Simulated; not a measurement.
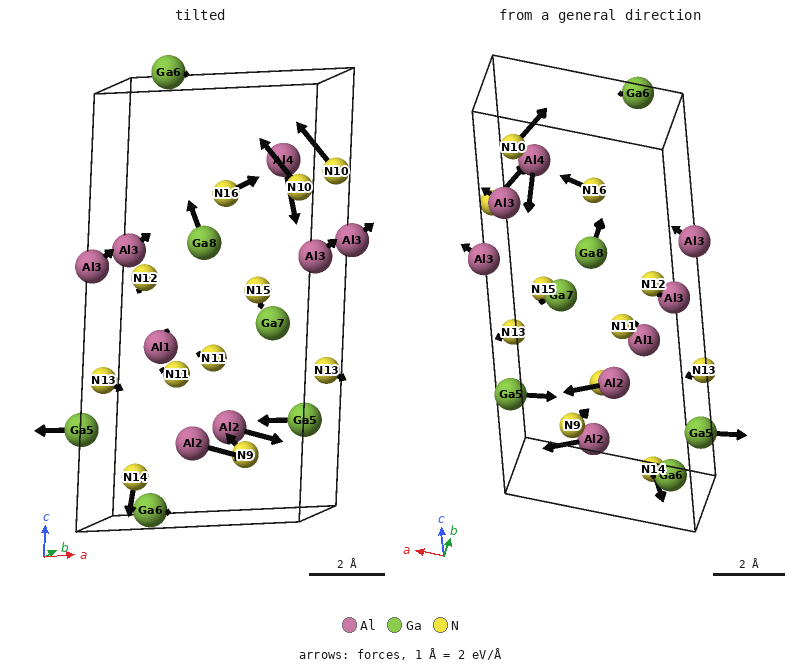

View slightly off an axis and from a general direction, drawn as a spheres-only model. The simulation cell is outlined; an atom on or near a face, edge or corner is repeated at each equivalent position. The arrows are the computed forces on the atoms.

System: AlGaN₂. Electronic-structure method: DFT r2SCAN, scalar-relativistic, plane waves, PAW. Parameters: plane-wave cutoff 500 eV, a 4×7×3 grid in reciprocal space, Gaussian smearing of 0.05 eV, no spin polarisation.

> Are the atoms in equilibrium?

No. The atoms still feel forces of up to about 2.7 eV/Å, far above a usual threshold of 0.01 to 0.03 eV/Å.

> On which atom is the force largest?

Al4 and N10, about 2.7 eV/Å.

It goes back to a structure listed in the Materials Project. The crystal was then opened or pressed together across a cut. It was the input of a calculation with the program.

Cost: the r2SCAN single point behind this (16 atoms in its input) needed 61 s (wall time) on 2 threads of AMD EPYC 7R43 (Zen 3), with a peak memory of 1.2 GiB. The host was shared, so the time is rough. The program was a development build.
